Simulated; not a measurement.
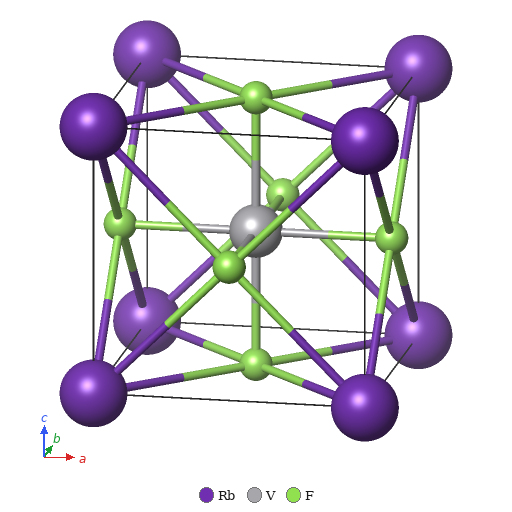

System: RbVF₃, space group Pm-3m (No. 221). The picture shows the cell.

The given structure:
```yaml
crystal:
  lattice:
    - [4.18200, 0.00000, 0.00000]
    - [0.00000, 4.18200, 0.00000]
    - [0.00000, 0.00000, 4.18200]
  atoms:
    - { symbol: Rb, position: [0.00000, 0.00000, 0.00000] }
    - { symbol: V, position: [0.50000, 0.50000, 0.50000] }
    - { symbol: F, position: [0.50000, 0.50000, 0.00000] }
    - { symbol: F, position: [0.00000, 0.50000, 0.50000] }
    - { symbol: F, position: [0.50000, 0.00000, 0.50000] }
```

Input of one of the runs behind the figure:
```
crystal:
  lattice:
    - [4.182, 0.0, 0.0]
    - [0.0, 4.182, 0.0]
    - [0.0, 0.0, 4.182]
  atoms:
    - { symbol: Rb, position: [0.0, 0.0, 0.0] }
    - { symbol: V, position: [0.5, 0.5, 0.5], spin: 2.0 }
    - { symbol: F, position: [0.5, 0.5, 0.0] }
    - { symbol: F, position: [0.0, 0.5, 0.5] }
    - { symbol: F, position: [0.5, 0.0, 0.5] }
basis:
  ecutwfc: 420
kpoints:
  mp_grid: { grid: [8, 8, 8] }
hamiltonian:
  xc: pbe
scf:
  occupations: { method: gaussian, width: 0.02 }
output:
  forces: true
  stress: true
  eigenvalues: true
  populations: true
magnetization:
  spin_polarized: true
relax:
  adjacent_minimum: "off"
  f_tol: 0.01
  max_steps: 60
  cell: { stress_tol: 0.05 }
```

Run as:
```bash
dft run input.yaml --threads 1 --pin off --max-ram 2560MiB --backend cpu --events-out ev --progress --plain --runs-dir out
```

How it was computed, with an electronic-structure code: several magnetic starts of one crystal ranked with cell and atoms relaxed in each order, signs over the magnetic atoms (u up, d down), a propagation vector with a half doubling the cell with reversed moments; plane-wave DFT of a periodic cell. Level: PBE.

| setting | value |
| --- | --- |
| cell charge | 0 e |
| exact exchange fraction | 0 |
| potentials | PAW default |
| wave cutoff | 420 eV |
| k mesh | 8x8x8 |
| occupation rule | Gaussian |
| occupation width | 0.02 eV |

The k mesh is that of the cell as given; doubled cells use half as many points along the doubled vectors; key: 1 = non-magnetic; 2 = ferromagnetic; 3 = antiferromagnetic doubled q=(1/2 1/2 1/2).

Describe the result: the energy above the lowest of each magnetic start.

Among these starts the lowest is no. 3; the next, no. 2, is 11 meV/atom higher.

| magnetic start | energy above the lowest (meV/atom) | largest site moment (μB) | final order |
| --- | --- | --- | --- |
| no. 1 | 328 | 0.000 | non-magnetic |
| no. 2 | 11 | 2.260 | ferromagnetic |
| no. 3 | 0 | 2.231 | antiferromagnetic |

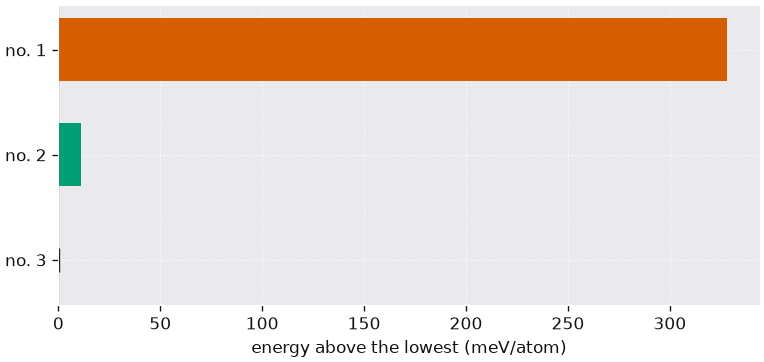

Time and hardware: 3 timed runs behind this (PBE cell relaxation; inputs of 5 to 10 atoms) took 21 to 71 s of wall time each, on one thread of Arm Neoverse V2. The hosts were shared, so the times are rough. The program was a development build.
